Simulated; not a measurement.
System: PtS₂, space group P-3m1 (No. 164).

Input of the run:
```
crystal:
  lattice:
    - [3.4953130487, 0.0, 0.0]
    - [-1.7476565244, 3.0270298944, 0.0]
    - [0.0, 0.0, 4.9706997601]
  atoms:
    - { symbol: Pt, position: [0.0, 0.0, 0.0] }
    - { symbol: S, position: [0.6666666667, 0.3333333333, 0.773] }
    - { symbol: S, position: [0.3333333333, 0.6666666667, 0.227] }
hamiltonian:
  xc: pbe0
  pseudopotentials: { kind: paw }
kpoints:
  mp_grid: { grid: [5, 5, 3] }
scf:
  occupations: { method: fixed }
output:
  eigenvalues: true
dielectric:
  method: response
```

Command:
```bash
dft run input.yaml --threads 2 --pin off --max-ram 5632MiB --backend cpu --events-out ev --progress --plain --runs-dir out
```

Calculation: Born effective charges by linear response at the zone centre, in units of the proton charge, Cartesian axes of the given cell; plane-wave DFT, no spin polarisation. Level: PBE0.

- k mesh: 5×5×3
- occupations: fixed
- potentials: built-in PAW
- wave cutoff: 420 eV
- density cutoff: 1680 eV
- program settings: xc grid level 2, xc grid task field_response

Predict the mean Born effective charge of each atom. The cases: Pt; S 1; S 2.

The largest in size is that of Pt, 1.90 e, and the charges add up to 0.00 e. Pt is the most anisotropic: its diagonal components run from −0.49 to 3.10 e.

| atom | mean Born effective charge (e) | Born charge xx (e) | Born charge zz (e) |
| --- | --- | --- | --- |
| Pt | 1.90 | 3.096 | −0.490 |
| S 1 | −0.95 | −1.548 | 0.245 |
| S 2 | −0.95 | −1.548 | 0.245 |

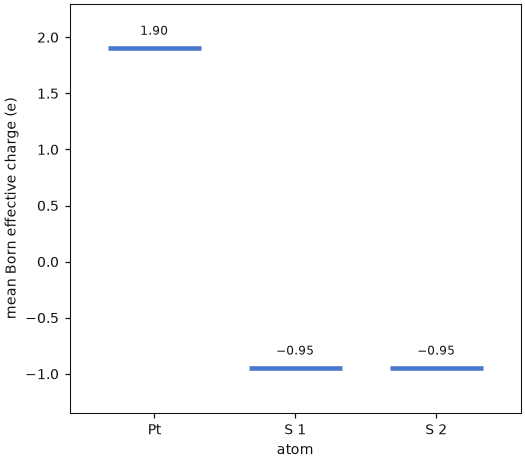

Limits of the calculation: coarse k mesh; spin-orbit coupling left out, heavy elements.

Cost: the run behind this (3 atoms in its input) needed 2.8 min of wall time on 2 threads of Intel Xeon at 2.5 GHz (Skylake/Cascade Lake), with a peak memory of 1.1 GiB. The host was shared, so the time is rough. The program was a development build.
